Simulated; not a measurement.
**Ta8N: geometry relaxation (part 3 of 3)**

Continued. System: Ta8N (slab, 18 atoms in the cell). Method: DFT PBE+D3(BJ), scalar-relativistic, plane waves, PAW, no spin polarisation; cutoff 420 eV, 3×3×1 k-mesh, Gaussian smearing of 0.1 eV. The structure derives from an entry of the Crystallography Open Database. The input holds or restrains some coordinates. It belongs to a series of runs on one base structure; here: 1 N2 a cell, flat, over a Ta atom of a lower plane.

Geometry of the input (Å; fractional positions):
```
5.9137  0.0000  0.0000
0.0000  5.9137  0.0000
0.0000  0.0000  24.2724
Ta 0.2500  0.2500  0.3296
Ta 0.2500  0.7500  0.3296
Ta 0.7500  0.2500  0.3296
Ta 0.7500  0.7500  0.3296
Ta 0.5000  0.5000  0.4157
Ta 0.5000  0.0000  0.4157
Ta 0.0000  0.5000  0.4157
Ta 0.0000  0.0000  0.4157
Ta 0.7500  0.7500  0.5077
Ta 0.7500  0.2500  0.5077
Ta 0.2500  0.7500  0.5077
Ta 0.2500  0.2500  0.5077
Ta 0.0000  0.0000  0.5912
Ta 0.0000  0.5000  0.5912
Ta 0.5000  0.0000  0.5912
Ta 0.5000  0.5000  0.5912
N  0.7500  0.7500  0.7073
N  0.6123  0.6250  0.7073
```

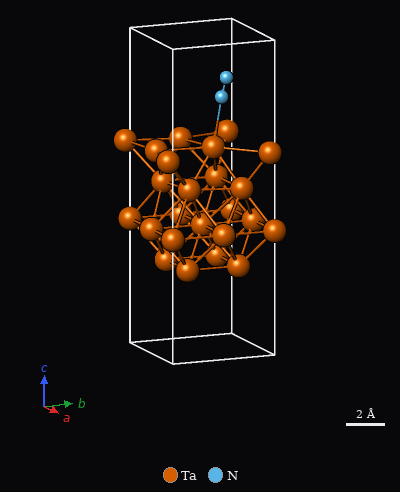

Fig. 1: The geometry at step 15 of the log (ball-and-stick view of the cell of the calculation, with the vacuum cut short, seen slightly off an axis).

Output, continued
```
  k-point 0: bands = ["-64.1804", "-64.1496", "-64.1378", "-64.1109", "-64.0238", "-63.9758", "-63.8641", "-63.8447", "-63.8198", "-63.8169", "-63.8031", "-63.7729", "-63.6183", "-63.6141", "-63.5256", "-63.5086", "-31.0070", "-31.0040", "-30.9443", "-30.9315", "-30.9309", "-30.9190", "-30.9154", "-30.8342", "-30.8222", "-30.8037", "-30.7973", "-30.7479", "-30.7188", "-30.6549", "-30.6322", "-30.5536", "-30.5353", "-30.5033", "-30.4668", "-30.4639", "-30.4349", "-30.3778", "-30.3741", "-30.3417", "-30.3289", "-30.2955", "-30.2916", "-30.2823", "-30.2734", "-30.2242", "-30.2081", "-30.1848", "-30.1480", "-30.1115", "-30.0863", "-30.0695", "-30.0446", "-30.0390", "-30.0205", "-29.9971", "-29.9418", "-29.9360", "-29.8675", "-29.8316", "-29.8068", "-29.7869", "-29.7541", "-29.7349", "-19.4015", "-6.6483", "-3.7440", "-3.2290", "-3.2174", "-2.5973", "-2.2221", "-0.8362", "-0.5127", "-0.4464", "-0.4295", "-0.4233", "-0.3091", "-0.1262", "0.0293", "0.4210", "0.4843", "0.5120", "0.7241", "0.8126", "0.8425", "0.8865", "0.9406", "1.1323", "1.7301", "1.8699", "1.9110", "2.5165", "2.7111", "2.7544", "2.7999", "2.8883", "2.9938", "3.0547", "3.0751", "3.1885", "3.2998", "3.3376", "3.3568", "3.4253", "3.5012", "3.6619", "3.7240", "3.7857", "3.9963", "4.1684", "4.2287", "4.2476", "4.3753", "4.4586", "4.6289", "4.6929", "4.7307", "4.8410", "4.8635", "4.9500", "5.0195", "5.2093", "5.3014", "5.3928", "5.4959", "5.5701", "5.7677", "5.8892", "5.9589", "6.1687", "6.2211"]
  k-point 1: bands = ["-64.1719", "-64.1542", "-64.1340", "-64.1187", "-64.0205", "-63.9791", "-63.8610", "-63.8375", "-63.8228", "-63.8197", "-63.8016", "-63.7792", "-63.6174", "-63.6132", "-63.5254", "-63.5104", "-30.9770", "-30.9322", "-30.8930", "-30.8844", "-30.8799", "-30.8581", "-30.8474", "-30.8155", "-30.8079", "-30.7821", "-30.7674", "-30.7378", "-30.6749", "-30.6713", "-30.6396", "-30.5653", "-30.5198", "-30.4963", "-30.4771", "-30.4537", "-30.4478", "-30.4174", "-30.3947", "-30.3771", "-30.3578", "-30.3180", "-30.3151", "-30.3051", "-30.2840", "-30.2481", "-30.2118", "-30.1861", "-30.1702", "-30.1488", "-30.1367", "-30.1108", "-30.0637", "-30.0439", "-30.0294", "-30.0132", "-29.9486", "-29.9402", "-29.9017", "-29.8915", "-29.8101", "-29.7873", "-29.7566", "-29.7419", "-19.4014", "-6.6421", "-3.2348", "-3.2273", "-3.0675", "-2.4978", "-1.7326", "-1.4510", "-0.7272", "-0.3045", "-0.1125", "0.0398", "0.0974", "0.1717", "0.2352", "0.5041", "0.7141", "0.8068", "0.8876", "0.9339", "1.0320", "1.2568", "1.3528", "1.4909", "1.7024", "1.8128", "1.8924", "2.0583", "2.2197", "2.2959", "2.6227", "2.6338", "2.7157", "2.7514", "2.8949", "3.0729", "3.1372", "3.1935", "3.2626", "3.3258", "3.3925", "3.4690", "3.7145", "3.7831", "3.8692", "3.9343", "4.0491", "4.1308", "4.2614", "4.3385", "4.5103", "4.6260", "4.7435", "4.9349", "5.0102", "5.0897", "5.1057", "5.2247", "5.3070", "5.3746", "5.5116", "5.5565", "5.5878", "5.8070", "5.9072", "6.0303", "6.0818"]
  k-point 2: bands = ["-64.1718", "-64.1544", "-64.1338", "-64.1188", "-64.0225", "-63.9744", "-63.8658", "-63.8376", "-63.8228", "-63.8176", "-63.8013", "-63.7790", "-63.6172", "-63.6120", "-63.5265", "-63.5110", "-30.9737", "-30.9289", "-30.8933", "-30.8888", "-30.8818", "-30.8661", "-30.8407", "-30.8184", "-30.8014", "-30.7779", "-30.7395", "-30.6823", "-30.6728", "-30.6575", "-30.6257", "-30.5643", "-30.5251", "-30.5162", "-30.4836", "-30.4487", "-30.4338", "-30.4058", "-30.3836", "-30.3699", "-30.3542", "-30.3413", "-30.3138", "-30.2993", "-30.2914", "-30.2553", "-30.2439", "-30.2000", "-30.1812", "-30.1534", "-30.1415", "-30.0916", "-30.0613", "-30.0405", "-30.0297", "-30.0054", "-29.9424", "-29.9339", "-29.9063", "-29.8918", "-29.8450", "-29.7976", "-29.7875", "-29.7655", "-19.4014", "-6.6413", "-3.2453", "-3.2162", "-3.0648", "-2.4956", "-1.7204", "-1.4394", "-0.6682", "-0.2910", "0.0402", "0.1568", "0.1777", "0.2082", "0.3038", "0.3946", "0.8650", "0.8775", "0.9575", "1.0006", "1.1217", "1.3296", "1.4166", "1.5076", "1.8279", "1.9342", "2.0046", "2.1325", "2.1727", "2.2652", "2.7268", "2.7527", "2.8350", "2.8860", "2.9389", "3.0486", "3.0857", "3.1788", "3.2037", "3.3217", "3.4158", "3.5348", "3.5970", "3.7783", "3.8177", "3.9733", "4.0028", "4.1629", "4.2688", "4.4285", "4.4962", "4.5226", "4.6428", "4.7535", "4.9054", "4.9816", "5.0579", "5.1313", "5.1708", "5.2749", "5.3469", "5.3710", "5.4818", "5.6414", "5.7441", "5.8759", "5.9264"]
  k-point 4: bands = ["-64.1637", "-64.1498", "-64.1386", "-64.1267", "-64.0194", "-63.9775", "-63.8626", "-63.8303", "-63.8210", "-63.8195", "-63.8063", "-63.7847", "-63.6157", "-63.6116", "-63.5271", "-63.5121", "-30.8601", "-30.8569", "-30.8489", "-30.8368", "-30.8281", "-30.8153", "-30.7987", "-30.7911", "-30.7679", "-30.7376", "-30.7171", "-30.7034", "-30.6551", "-30.6272", "-30.5954", "-30.5628", "-30.5230", "-30.5179", "-30.5008", "-30.4976", "-30.4584", "-30.4498", "-30.4266", "-30.4154", "-30.4099", "-30.3506", "-30.3306", "-30.3030", "-30.2841", "-30.2768", "-30.2626", "-30.2169", "-30.1834", "-30.1692", "-30.1638", "-30.1598", "-30.1123", "-30.0850", "-30.0352", "-30.0111", "-29.9472", "-29.9340", "-29.9218", "-29.9104", "-29.8538", "-29.8302", "-29.7866", "-29.7818", "-19.4014", "-6.6368", "-3.2393", "-3.2271", "-2.5512", "-2.3369", "-1.1326", "-0.9296", "-0.8688", "-0.1963", "-0.0598", "-0.0244", "0.3608", "0.6453", "0.6829", "0.8533", "0.9002", "0.9706", "1.2364", "1.4087", "1.4820", "1.5816", "1.5995", "1.6661", "1.7603", "1.9392", "1.9872", "2.1910", "2.2563", "2.3945", "2.4332", "2.4957", "2.5752", "2.6367", "2.7296", "2.8066", "2.8563", "2.9184", "3.1244", "3.2712", "3.2973", "3.3730", "3.4348", "3.6390", "3.8345", "3.9097", "3.9704", "4.0047", "4.1180", "4.2094", "4.2355", "4.2742", "4.4688", "4.5447", "4.6331", "4.7461", "4.9226", "5.0412", "5.1777", "5.2509", "5.3084", "5.4743", "5.5516", "5.5657", "5.6786", "5.7540", "5.8268"]
--- Relaxed structure (25 steps of the walk, 22 accepted, 0 SCFs on fresh bases) ---
  F+E_penalty+E_count = -159678.37608520 eV   max|allowed force component| = 3.847e-2 eV/Å
  atoms:
    - { symbol: Ta, position: [0.24999999999999997, 0.24999999999999997, 0.32959238719999995] }
    - { symbol: Ta, position: [0.24999999999999997, 0.75, 0.32959238719999995] }
    - { symbol: Ta, position: [0.75, 0.24999999999999997, 0.32959238719999995] }
    - { symbol: Ta, position: [0.75, 0.75, 0.32959238719999995] }
    - { symbol: Ta, position: [0.49999999999999994, 0.49999999999999994, 0.41573143009999997] }
    - { symbol: Ta, position: [0.49999999999999994, 0.0, 0.41573143009999997] }
    - { symbol: Ta, position: [0.0, 0.49999999999999994, 0.41573143009999997] }
    - { symbol: Ta, position: [0.0, 0.0, 0.41573143009999997] }
    - { symbol: Ta, position: [0.8010585925609716, 0.7491237521092702, 0.5069652884827499] }
    - { symbol: Ta, position: [0.7007934823878917, 0.2559596178199801, 0.5079988495583823] }
    - { symbol: Ta, position: [0.3036075494075618, 0.759786468726968, 0.5080193107211411] }
    - { symbol: Ta, position: [0.20223645127821874, 0.25911419731902563, 0.5062520244201936] }
    - { symbol: Ta, position: [-0.04886679362216274, 0.0062809752567512134, 0.5890159522663819] }
    - { symbol: Ta, position: [0.056753680830290074, 0.5057034521514038, 0.5914318264778547] }
    - { symbol: Ta, position: [0.4438669691787435, 0.06704652714784325, 0.5902931992709995] }
    - { symbol: Ta, position: [0.5514343354019986, 0.5564905952483818, 0.5960116275999494] }
    - { symbol: N, position: [0.6081255262999824, 0.6142496652520371, 0.7291366035397058] }
    - { symbol: N, position: [0.5921919927354224, 0.5997464990745958, 0.6830139670507747] }
```

Trajectory as extended XYZ (Å, eV, eV/Å), 6 of the 25 frames kept, from step=1 to step=25
```
18
Lattice="5.9137 0.0000 0.0000 0.0000 5.9137 0.0000 0.0000 0.0000 24.2724" Properties=species:S:1:pos:R:3:forces:R:3 step=1 energy=-159677.12375
Ta    1.4784    1.4784    8.0000   -0.0002  -0.0001   0.5026
Ta    1.4784    4.4353    8.0000    0.0048  -0.0055   0.4835
Ta    4.4353    1.4784    8.0000   -0.0057   0.0048   0.4822
Ta    4.4353    4.4353    8.0000   -0.0019  -0.0027   0.4992
Ta    2.9568    2.9568   10.0908   -0.0006  -0.0011  -0.4649
Ta    2.9568    0.0000   10.0908    0.0114   0.0009  -0.4891
Ta    0.0000    2.9568   10.0908   -0.0003   0.0123  -0.4906
Ta    0.0000    0.0000   10.0908   -0.0091  -0.0102  -0.4956
Ta    4.4353    4.4353   12.3221    0.0109   0.0081   0.0000
Ta    4.4353    1.4784   12.3221   -0.0776   0.0121   0.0064
Ta    1.4784    4.4353   12.3221    0.0128  -0.0683   0.0065
Ta    1.4784    1.4784   12.3221    0.0194   0.0145   0.0270
Ta    0.0000    0.0000   14.3488    0.0310   0.0314  -0.1005
Ta    0.0000    2.9568   14.3488    0.1111  -0.0577  -0.2310
Ta    2.9568    0.0000   14.3488   -0.0484   0.1199  -0.2191
Ta    2.9568    2.9568   14.3488   -0.0465  -0.0496   0.0170
N     4.4353    4.4353   17.1688    0.9752   0.9065   0.3685
N     3.6207    3.6961   17.1688   -0.9884  -0.9171   0.0991
18
Lattice="5.9137 0.0000 0.0000 0.0000 5.9137 0.0000 0.0000 0.0000 24.2724" Properties=species:S:1:pos:R:3:forces:R:3 step=6 energy=-159677.42208
Ta    1.4784    1.4784    8.0000   -0.0381  -0.0360   0.4940
Ta    1.4784    4.4353    8.0000    0.0119  -0.0232   0.4927
Ta    4.4353    1.4784    8.0000   -0.0233   0.0107   0.4926
Ta    4.4353    4.4353    8.0000    0.0290   0.0278   0.4814
Ta    2.9568    2.9568   10.0908    0.0471   0.0564  -0.5399
Ta    2.9568    0.0000   10.0908   -0.0282   0.0365  -0.4793
Ta    0.0000    2.9568   10.0908    0.0268  -0.0360  -0.4800
Ta    0.0000    0.0000   10.0908   -0.0071  -0.0178  -0.4957
Ta    4.4874    4.4853   12.3144    0.0541   0.0555   0.0155
Ta    4.4028    1.5368   12.3196   -0.0749   0.0483   0.0024
Ta    1.5387    4.4051   12.3199    0.0532  -0.0722   0.0031
Ta    1.4550    1.4569   12.3168   -0.0855  -0.0825   0.0326
Ta   -0.0206   -0.0331   14.3297   -0.0511  -0.0518  -0.0216
Ta    0.1055    2.9224   14.3305    0.0981  -0.0752  -0.0339
Ta    2.9347    0.1223   14.3312   -0.0829   0.0955  -0.0299
Ta    3.0684    3.0843   14.3633    0.0826   0.0767  -0.0010
N     4.3094    4.3496   18.1311   -0.3078  -0.3069  -0.1196
N     3.6204    3.6607   17.6058    0.2959   0.2939   0.1872
18
Lattice="5.9137 0.0000 0.0000 0.0000 5.9137 0.0000 0.0000 0.0000 24.2724" Properties=species:S:1:pos:R:3:forces:R:3 step=11 energy=-159677.66828
Ta    1.4784    1.4784    8.0000   -0.0816  -0.0798   0.3415
Ta    1.4784    4.4353    8.0000    0.0635  -0.0409   0.4646
Ta    4.4353    1.4784    8.0000   -0.0476   0.0549   0.4642
Ta    4.4353    4.4353    8.0000    0.0471   0.0473   0.4232
Ta    2.9568    2.9568   10.0908    0.1033   0.0924  -0.2892
Ta    2.9568    0.0000   10.0908   -0.0846   0.0104  -0.2923
Ta    0.0000    2.9568   10.0908   -0.0028  -0.0814  -0.3075
Ta    0.0000    0.0000   10.0908   -0.0010  -0.0088  -0.6142
Ta    4.5921    4.5790   12.2622   -0.0221  -0.0175  -0.0791
Ta    4.2920    1.6407   12.3605   -0.0293  -0.0936  -0.0026
Ta    1.6524    4.3048   12.3598   -0.0553   0.0156  -0.0106
Ta    1.3057    1.3176   12.2942    0.0721   0.0530  -0.2180
Ta   -0.2065   -0.1957   14.3396    0.0098   0.0186   0.1088
Ta    0.3608    2.7698   14.3027   -0.0688   0.0871   0.0570
Ta    2.7524    0.3621   14.3078    0.1075  -0.0724   0.0134
Ta    3.4091    3.4047   14.3652   -0.0128   0.0130   0.0116
N     4.1766    4.2322   18.5855   -0.8704  -0.9136  -1.3364
N     3.6552    3.6846   17.7629    0.8731   0.9154   1.2656
18
Lattice="5.9137 0.0000 0.0000 0.0000 5.9137 0.0000 0.0000 0.0000 24.2724" Properties=species:S:1:pos:R:3:forces:R:3 step=15 energy=-159677.79954
Ta    1.4784    1.4784    8.0000   -0.0936  -0.0933   0.3430
Ta    1.4784    4.4353    8.0000    0.0686  -0.0354   0.4453
Ta    4.4353    1.4784    8.0000   -0.0489   0.0534   0.4460
Ta    4.4353    4.4353    8.0000    0.0406   0.0380   0.4191
Ta    2.9568    2.9568   10.0908    0.1320   0.1206  -0.2807
Ta    2.9568    0.0000   10.0908   -0.0544   0.0186  -0.3042
Ta    0.0000    2.9568   10.0908   -0.0059  -0.0508  -0.3221
Ta    0.0000    0.0000   10.0908   -0.0201  -0.0329  -0.5689
Ta    4.5930    4.5682   12.2697    0.0677   0.0409  -0.0638
Ta    4.2938    1.6333   12.3631   -0.0208  -0.0376  -0.0048
Ta    1.6574    4.3232   12.3621   -0.0143   0.0006  -0.0082
Ta    1.3215    1.3441   12.2826   -0.0482  -0.0228   0.0390
Ta   -0.2009   -0.1825   14.3476    0.0094   0.0158  -0.0659
Ta    0.3584    2.7888   14.3125    0.0776   0.0121  -0.0337
Ta    2.7647    0.3634   14.3153   -0.0004   0.0778  -0.0299
Ta    3.4074    3.4085   14.3935    0.0206   0.0105   0.4179
N     3.9046    3.9525   18.2574   -0.1536  -0.1710  -1.0286
N     3.7244    3.7547   17.1741    0.0435   0.0554   0.6006
18
Lattice="5.9137 0.0000 0.0000 0.0000 5.9137 0.0000 0.0000 0.0000 24.2724" Properties=species:S:1:pos:R:3:forces:R:3 step=20 energy=-159678.26195
Ta    1.4784    1.4784    8.0000   -0.1258  -0.1068   0.3497
Ta    1.4784    4.4353    8.0000    0.1085  -0.0093   0.4421
Ta    4.4353    1.4784    8.0000   -0.0726   0.0361   0.4354
Ta    4.4353    4.4353    8.0000    0.0395   0.0031   0.3573
Ta    2.9568    2.9568   10.0908    0.1356   0.0905  -0.1904
Ta    2.9568    0.0000   10.0908   -0.0545   0.0564  -0.3148
Ta    0.0000    2.9568   10.0908   -0.0473  -0.0356  -0.4060
Ta    0.0000    0.0000   10.0908    0.0412  -0.0247  -0.6725
Ta    4.6396    4.5371   12.2669    0.0533  -0.1788   0.0004
Ta    4.2519    1.5940   12.3345   -0.0459  -0.0608  -0.0447
Ta    1.6922    4.3657   12.3329    0.1562   0.1325  -0.0715
Ta    1.2965    1.3907   12.2849   -0.0711   0.0652  -0.0736
Ta   -0.1975   -0.1238   14.3052   -0.0178   0.0810   0.0476
Ta    0.3642    2.8564   14.2973    0.0076  -0.0103   0.0717
Ta    2.7524    0.3705   14.3058   -0.0271   0.0126   0.0508
Ta    3.3511    3.3432   14.4358   -0.0645  -0.0365   0.1533
N     3.6466    3.6677   17.7037   -0.0271  -0.0326  -0.2005
N     3.5615    3.5755   16.5842    0.0116   0.0178   0.0658
18
Lattice="5.9137 0.0000 0.0000 0.0000 5.9137 0.0000 0.0000 0.0000 24.2724" Properties=species:S:1:pos:R:3:forces:R:3 step=25 energy=-159678.37608
Ta    1.4784    1.4784    8.0000   -0.1649  -0.0716   0.3371
Ta    1.4784    4.4353    8.0000    0.1950   0.0071   0.3646
Ta    4.4353    1.4784    8.0000   -0.1810  -0.0078   0.4192
Ta    4.4353    4.4353    8.0000    0.1478  -0.0683   0.2695
Ta    2.9568    2.9568   10.0908   -0.0025   0.0867  -0.1220
Ta    2.9568    0.0000   10.0908    0.0143   0.0505  -0.2200
Ta    0.0000    2.9568   10.0908   -0.1473   0.0703  -0.5680
Ta    0.0000    0.0000   10.0908    0.1237  -0.0734  -0.4826
Ta    4.7372    4.4301   12.3053    0.0017   0.0172   0.0012
Ta    4.1443    1.5137   12.3304    0.0176  -0.0049  -0.0385
Ta    1.7954    4.4931   12.3309   -0.0026   0.0086   0.0131
Ta    1.1960    1.5323   12.2880   -0.0185  -0.0184  -0.0160
Ta   -0.2890    0.0371   14.2968   -0.0051  -0.0103   0.0141
Ta    0.3356    2.9906   14.3555    0.0107   0.0085   0.0133
Ta    2.6249    0.3965   14.3278    0.0133   0.0012   0.0049
Ta    3.2610    3.2909   14.4666   -0.0154   0.0053   0.0102
N     3.5963    3.6325   17.6979   -0.0105  -0.0015  -0.0340
N     3.5020    3.5467   16.5784    0.0237   0.0007   0.0337
```

Key numbers

- outcome: converged under the restraints of the input
- electrons treated: 218
- free energy: −159678.3761 eV
- work function, top face: 4.72 eV
- work function, bottom face: 4.53 eV
- Fermi energy: 3.889 eV
- gap on the k-point mesh: none (metallic)
- final volume: 848.85 Å³
- work function (upper face): 4.72 eV
- largest force (length of the vector) at the end, held atoms and coordinates included: 0.591 eV/Å
- hardware: 4 threads of Intel Xeon (Granite Rapids), 16 GiB of memory available, shared host
- wall time: 4 min (CPU time 15 min)
- peak memory: 2.4 GiB

The program warns: the exchange-correlation potential is rough where the density is thin. Spin–orbit coupling is left out, which matters for Ta.
